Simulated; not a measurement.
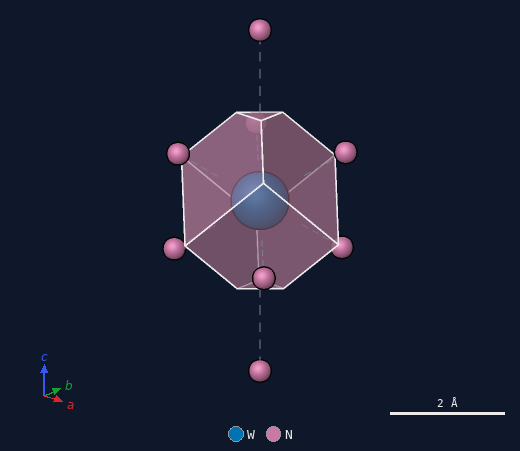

Voronoi cell (the region closer to this atom than to any other), computed from the atomic positions without radii. Central atom: W (3a) in WN2; faces take the colour of the neighbour behind them. Source: the end point of a relaxation at a target pressure of 20 GPa with DFT PBE+D3(BJ), scalar-relativistic, plane waves, PAW.

WN2, space group R-3m:H (No. 166), a = 2.957 Å, b = 2.957 Å, c = 12.326 Å, α = 90.00°, β = 90.00°, γ = 120.00°

| site | Wyckoff | x | y | z |
| --- | --- | --- | --- | --- |
| W | 3a | 0.0000 | 0.0000 | 0.0000 |
| N | 6c | 0.3333 | 0.6667 | 0.9158 |

Question: Which neighbours share a face with the central atom?

Answer: 8 N (100 % of the solid angle).

Question: Give the Voronoi index ⟨n3,n4,n5,n6,…⟩ (numbers of faces with 3, 4, 5, 6 … edges).

Answer: 8 faces, index ⟨2,0,6,0⟩.

Question: What is the volume of this Voronoi cell?

Answer: 8.0 Å³, against a mean of 10.4 Å³ per atom in this structure.

The run behind this (3 atoms in its input) took 3.1 min (wall time) on one thread (processor not recorded). The program was a development build.
